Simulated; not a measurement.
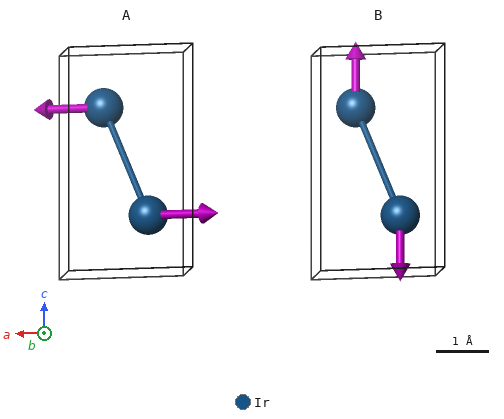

Modes of solid Ir relaxed at 18 GPa, space group P6₃/mmc (No. 194), at the zone centre (one member of each degenerate set). The purple arrows are the displacements of the atoms (eigenvector over the root of the mass), of arbitrary overall length and sign. A ball-and-stick model of the cell of the calculation, seen from a free direction.

Theory: DFT PBE, scalar-relativistic, plane waves, PAW.

The frequencies depend somewhat on the k-mesh and the smearing.

**Which are infrared-active and which Raman-active?**

A is E₂g, Raman-active by symmetry (126 cm⁻¹). B is B₁g, silent by symmetry (neither infrared- nor Raman-active) (217 cm⁻¹). The crystal has a centre of inversion, so no mode is both. In a metal the free carriers screen the infrared response.

Cost: the PBE phonon run behind this took 1.8 min of wall time on one thread of AMD EPYC 7R43 (Zen 3), with a peak memory of 1.2 GiB. The host was shared with other jobs. The program was a development build.
